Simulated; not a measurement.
Ag: several calculations on one system

Part 1: Relaxation

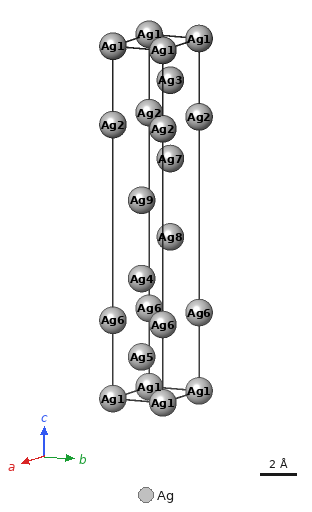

A crystal of Ag (set up in R-3m), before the relaxation. The picture is a spheres-only view of the cell of the calculation, seen from a free direction.

Case: biaxial strain in the a-b plane of +1.0 %; c and atoms relaxed.

Computed with DFT r2SCAN, scalar-relativistic, plane waves, PAW.

The input:
```yaml
crystal:
  lattice:
    - [2.9337532984, 0.0, 0.0]
    - [-1.4668766492, 2.5407048848, 0.0]
    - [0.0, 0.0, 21.1938631513]
  atoms:
    - { symbol: Ag, position: [0.0, 0.0, 0.0] }
    - { symbol: Ag, position: [0.0, 0.0, 0.7777116989] }
    - { symbol: Ag, position: [0.3333333333, 0.6666666667, 0.8889549678] }
    - { symbol: Ag, position: [0.6666666667, 0.3333333333, 0.3333333333] }
    - { symbol: Ag, position: [0.6666666667, 0.3333333333, 0.1110450322] }
    - { symbol: Ag, position: [0.0, 0.0, 0.2222883011] }
    - { symbol: Ag, position: [0.3333333333, 0.6666666667, 0.6666666667] }
    - { symbol: Ag, position: [0.3333333333, 0.6666666667, 0.4443783655] }
    - { symbol: Ag, position: [0.6666666667, 0.3333333333, 0.5556216345] }
basis:
  ecutwfc: 500
kpoints:
  mp_grid: { grid: [12, 12, 2] }
hamiltonian:
  xc: r2scan
scf:
  occupations: { method: gaussian, width: 0.1 }
output:
  forces: true
  stress: true
  eigenvalues: true
relax:
  adjacent_minimum: "off"
  f_tol: 0.008
  max_steps: 40
  cell: { stress_tol: 0.015, fix: [a, b, gamma] }
```

Launched with:
```bash
dft run input.yaml --threads 1 --pin off --max-ram 2560MiB --backend cpu --events-out ev --progress --plain --runs-dir out
```

### Where does the relaxation end?

The atoms keep their places relative to the cell (all moves are under 0.005 Å). Cell: a = b unchanged at 2.934 Å, c 21.194 → 21.104 Å (−0.4 %). Volume −0.4 %. Near-neighbour distances that change, for instance: Ag1–Ag3 2.900 → 2.891 Å, Ag2–Ag3 2.903 → 2.896 Å. The space group stays R-3m (No. 166). Over 2 accepted moves (3 points after the start) the energy falls by 0.2 meV per atom. The largest force component goes from 0.0053 to under 0.0001 eV/Å. Pressure: −1.21 GPa at the start and −0.79 GPa at the end. The SCF was repeated once at an unchanged geometry on a basis and grid sized afresh for the cell, which shifted the energy by less than 0.05 meV per atom at most. The run took 5.5 min on 1 thread of Intel(R) Xeon(R) Processor @ 2.70GHz, on a shared host, peak memory 1.1 GiB.

Part 2: Relaxation

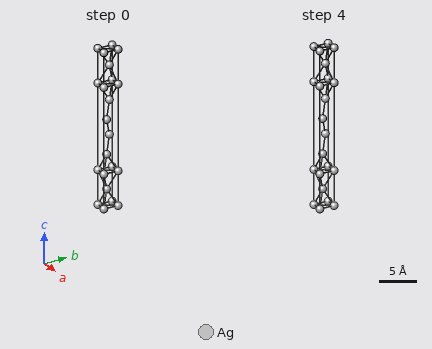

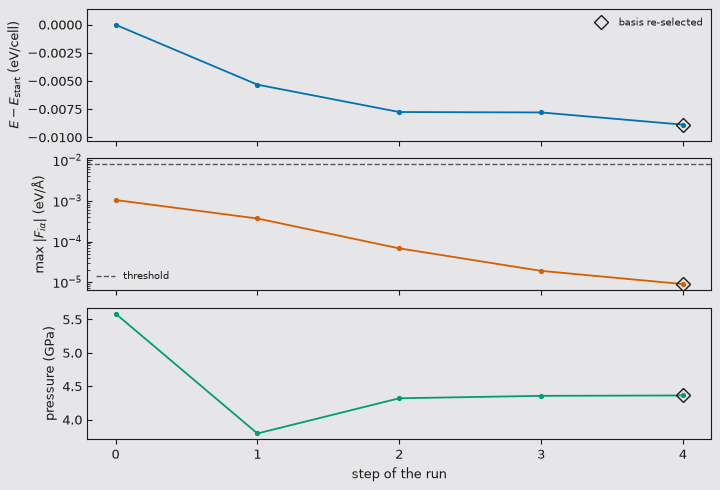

First and last geometry of a relaxation of crystalline Ag (set up in R-3m), with the history of the run. The picture is a ball-and-stick view of the cell of the calculation, seen slightly off an axis.

Case: biaxial strain in the a-b plane of -3.0 %; c and atoms relaxed.

These are results of an electronic-structure code, DFT r2SCAN, scalar-relativistic, plane waves, PAW, not measurements.

Input file:
```yaml
crystal:
  lattice:
    - [2.8175650489, 0.0, 0.0]
    - [-1.4087825245, 2.4400829092, 0.0]
    - [0.0, 0.0, 21.7055862052]
  atoms:
    - { symbol: Ag, position: [0.0, 0.0, 0.0] }
    - { symbol: Ag, position: [0.0, 0.0, 0.7777299834] }
    - { symbol: Ag, position: [0.3333333333, 0.6666666667, 0.8889366833] }
    - { symbol: Ag, position: [0.6666666667, 0.3333333333, 0.3333333333] }
    - { symbol: Ag, position: [0.6666666667, 0.3333333333, 0.1110633167] }
    - { symbol: Ag, position: [0.0, 0.0, 0.2222700166] }
    - { symbol: Ag, position: [0.3333333333, 0.6666666667, 0.6666666667] }
    - { symbol: Ag, position: [0.3333333333, 0.6666666667, 0.4443966501] }
    - { symbol: Ag, position: [0.6666666667, 0.3333333333, 0.5556033499] }
basis:
  ecutwfc: 500
kpoints:
  mp_grid: { grid: [12, 12, 2] }
hamiltonian:
  xc: r2scan
scf:
  occupations: { method: gaussian, width: 0.1 }
output:
  forces: true
  stress: true
  eigenvalues: true
relax:
  adjacent_minimum: "off"
  f_tol: 0.008
  max_steps: 40
  cell: { stress_tol: 0.015, fix: [a, b, gamma] }
```

Launched with:
```bash
dft run input.yaml --threads 1 --pin off --max-ram 2560MiB --backend cpu --events-out ev --progress --plain --runs-dir out
```

Read the history and describe the run.

Answer. It converged. Over 3 accepted moves (4 points after the start) the energy falls by 8.9 meV per cell of the calculation. The largest force component goes from 0.0011 to under 0.0001 eV/Å. The pressure goes from 5.59 to 4.36 GPa. At 1 point the geometry stayed and the basis and grid were re-selected for the new cell (energy shift of 1.1 meV per cell of the calculation at most each time). The atoms keep their places relative to the cell (all moves are under 0.005 Å). The volume changes by +1.1 %, with a = b unchanged at 2.818 Å, c 21.706 → 21.939 Å (+1.1 %). Some distances before and after: Ag1–Ag3 2.908 → 2.930 Å. The space group stays R-3m (No. 166).

Part 3: A change

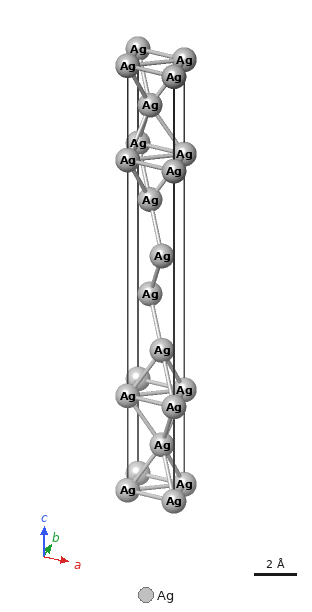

The starting point is solid Ag (set up in R-3m). Style: ball-and-stick. Shown: the cell of the calculation, from a free direction.

Computed with DFT r2SCAN, scalar-relativistic, plane waves, PAW. (plane-wave cutoff 500 eV; k-point mesh 12 × 12 × 2; occupations gaussian; smearing width 0.1 eV; no spin polarisation)

The variant: Biaxial strain in the a–b plane, −3.0 %, is applied. The c axis and the atoms are relaxed.

Input

The input is the one shown above.

> What is the effect?

The drawn cell changes as follows: a = b 2.905 → 2.818 Å (−3.0 %), c 21.322 → 21.939 Å (+2.9 %); the volume changes by −3.2 %. The atoms keep their places relative to the cell (all moves are under 0.005 Å). Some distances before and after: Ag–Ag 2.904 → 2.818 to 2.932 Å. The space group stays R-3m (No. 166). Energy change: +21.3 meV per atom. The pressure goes from 0.2 to 4.4 GPa. The principal stresses (compression positive) are 0.0 GPa along c and 6.5 GPa across it.

The changed structure in the same view:

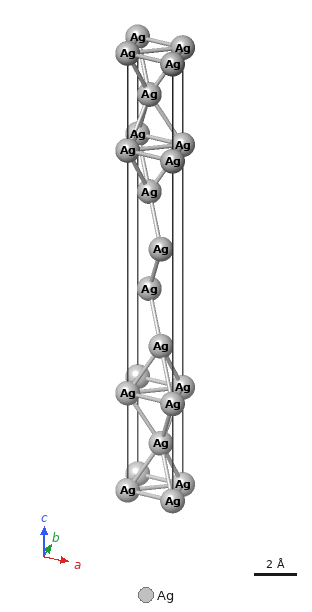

Part 4: Series

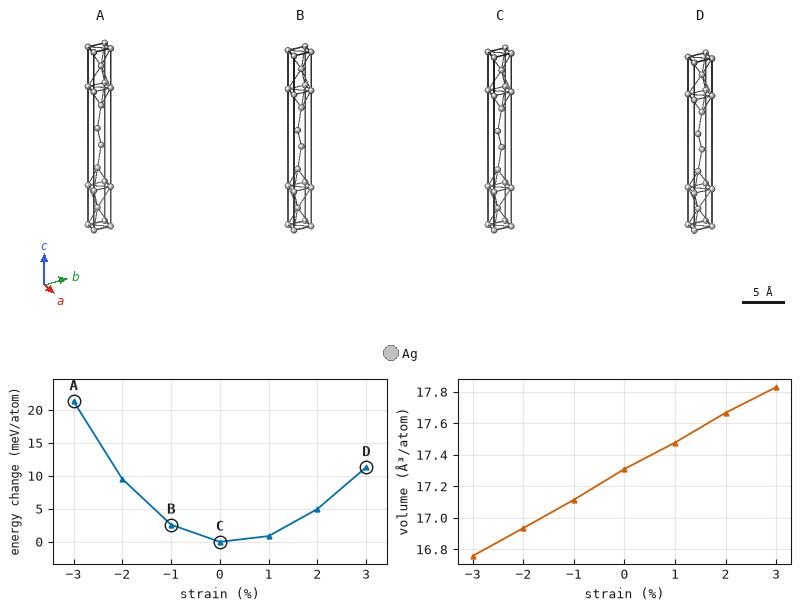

Members of a series of calculations on solid Ag (set up in R-3m), marked on the first curve. The picture is a ball-and-stick view of the cell of the calculation, seen slightly off an axis.

Method: DFT r2SCAN, scalar-relativistic, plane waves, PAW. Settings: plane-wave cutoff 500 eV; k-point mesh 12 × 12 × 2; occupations gaussian; smearing width 0.1 eV; no spin polarisation.

> Describe the series.

Biaxial strain in the a–b plane, c and atoms relaxed. A (strain −3.0 %): energy change 21.3 meV/atom, volume 16.76 Å³ per atom. B (strain −1.0 %): energy change 2.6 meV/atom, volume 17.12 Å³ per atom. C (strain 0.0 %): energy change 0.0 meV/atom, volume 17.31 Å³ per atom. D (strain 3.0 %): energy change 11.3 meV/atom, volume 17.83 Å³ per atom. The rest compares A with D. The volume changes by +6.4 %, with a = b 2.818 → 2.992 Å (+6.2 %), c 21.939 → 20.701 Å (−5.6 %). Near-neighbour distances before and after: Ag–Ag 2.818 → 2.992 Å, Ag–Ag 2.931 → 2.874 to 2.881 Å.
